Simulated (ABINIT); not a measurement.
System: SiRu (space group P2_13).

Method: plane-wave DFT, no spin polarisation; energies at scaled volumes of the given cell, shape and fractions fixed, counted from the fit's minimum, third-order Birch-Murnaghan fit (ABINIT 10.8.3). All runs: no spin polarisation.

```
       setting        value
   occupations  Fermi–Dirac
smearing width      0.05 eV
```

Settings that differ: PBEsol: wave cutoff 408 eV, k mesh 5×5×5, potentials JTH-PAW-PBE-v2.0; LDA: wave cutoff 408 eV, k mesh 6×6×6, potentials JTH-PAW-LDA-v2.0; r2SCAN: wave cutoff 490 eV, k mesh 3×3×3, potentials JTH-PAW-PBE-v2.0.

Describe the result: the energy against volume, with one curve for each functional. The cases: PBEsol; LDA; r2SCAN.

The fitted equilibrium volumes, smallest first, are LDA 12.717, PBEsol 12.946, r2SCAN 13.052 Å³/atom. The fitted bulk moduli, smallest first, are r2SCAN 258.4, PBEsol 261.7, LDA 272.7 GPa.

PBEsol:
```
volume (Å³/atom)  energy (meV/atom)
           12.27              32.23
           12.53              11.77
           12.79               1.60
           13.05               0.65
           13.31               7.96
           13.57              22.59
           13.83              43.76
```

LDA:
```
volume (Å³/atom)  energy (meV/atom)
           12.27              14.52
           12.53               2.48
           12.79               0.34
           13.05               7.03
           13.31              21.66
           13.57              43.25
           13.83              71.10
```

r2SCAN:
```
volume (Å³/atom)  energy (meV/atom)
           12.27              42.99
           12.53              18.37
           12.79               4.38
           13.05               0.14
           13.31               3.95
           13.57              15.40
           13.83              33.67
```

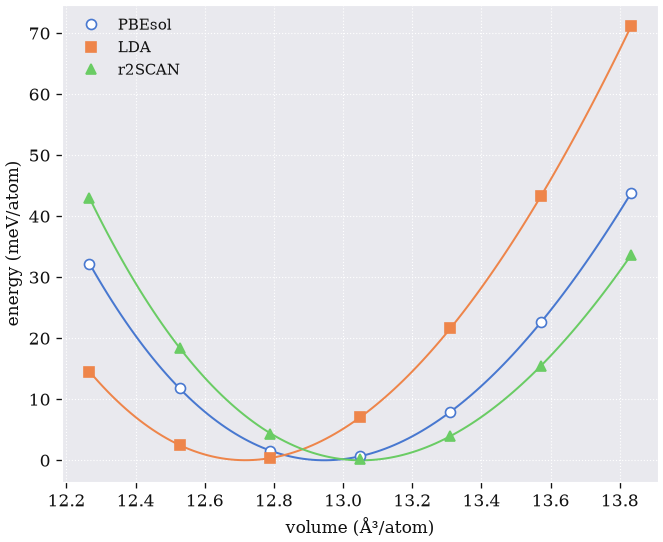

Limits of the calculation: coarse k mesh (r2SCAN); pressures at fixed basis lie under the slope of the energies; the atomic fractions, and in a volume scan the shape, are frozen while scaling, which makes layered, chain and framework solids too stiff.

Wall-clock times with 8 atoms in the input: PBEsol equation of state, 11 min on one thread; r2SCAN equation of state, 14 min on 4 MPI ranks; LDA equation of state, 14 min on one thread. They ran on Arm Neoverse V1. Launch command of the longest: `abinit run.abi > log 2>&1`. The times give a sense of scale, and aren't a controlled comparison. The hosts were shared, so the times are rough.
